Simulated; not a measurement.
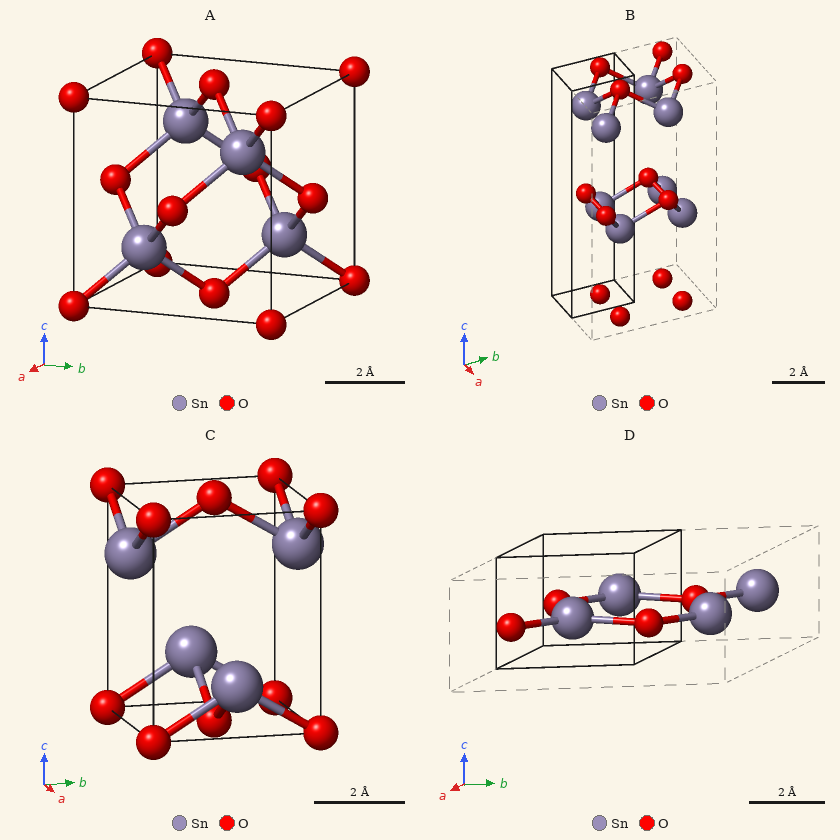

Four structures of SnO, each relaxed to rest (conventional cells in solid outline, small ones repeated, each panel with its own scale). Method: DFT PBE, scalar-relativistic, plane waves, PAW, without spin polarisation.

What are the structures shown?

A: zinc blende (sphalerite type), F-43m; B: 4 atoms a cell on a primitive hexagonal lattice, P6_3mc; C: 4 atoms a cell on a primitive tetragonal lattice, P4/nmm; D: 2 atoms a cell on a primitive hexagonal lattice, P-6m2.

Which of these is lowest in energy, and how far above it do the others lie?

C, then B (+312 meV/atom), D (+397 meV/atom) and A (+460 meV/atom), energies at zero smearing.

Collect the results in a table.

| panel | structure | E − E(lowest) (meV/atom) | volume (Å³/atom) | gap (eV) |
| --- | --- | --- | --- | --- |
| C | P4/nmm | 0 | 19.0 | 0.50 |
| B | P6_3mc | 312 | 22.5 | 1.49 |
| D | P-6m2 | 397 | 19.0 | metal |
| A | F-43m | 460 | 20.6 | metal |

Some of these may be structure types tried for this composition rather than known phases, and the most stable form need not be among them. Gaps are taken on the k-mesh, the band path or extra points of each run.

Cost: 4 timed runs behind this (PBE cell relaxation; inputs of 2 to 4 atoms) took 27 to 74 s of wall time each, on one thread of various Arm Neoverse and Intel Xeon processors. Launch command of the longest: `dft run input.yaml --threads 1 --pin off --max-ram 2048MiB --backend cpu --events-out ev --progress --plain --runs-dir out`. The hosts were shared with other jobs. The program was a development build.
